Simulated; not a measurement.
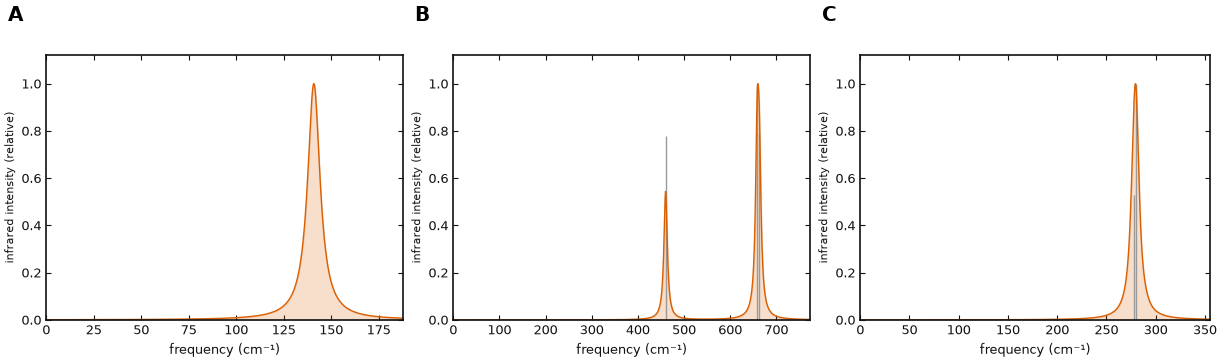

Each panel shows the infrared spectrum of the zone-centre phonons for one of these solids: SiO₂, I4_1/amd (No. 141), 8.6 Å³/atom; SrCl₂, Fm-3m (No. 225), 27.5 Å³/atom; ZnS, P6_3mc (No. 186), 19.2 Å³/atom.

Method: perturbation theory at the zone centre of a relaxed insulator, optical modes (intensities summed over a level), dielectric tensors and Born charges, a negative frequency is imaginary, spin-unpolarised plane waves. Level: PBEsol.

Match the panels to the solids.

A is SrCl₂ (strongest line at 140.9, highest clear line at 140.9 cm⁻¹); B is SiO₂ (strongest line at 658.5, highest clear line at 663.1 cm⁻¹); C is ZnS (strongest line at 280.1, highest clear line at 280.1 cm⁻¹).

For ZnS, limits of the calculation: response not fully shown to be converged on the k mesh.

Run times: 3 timed runs behind this (PBEsol phonon) needed 13 s to 4.1 min of wall time each, on 2 threads of AMD EPYC 7R13 (Zen 3). The hosts were shared, so the times are rough. The program was a development build.
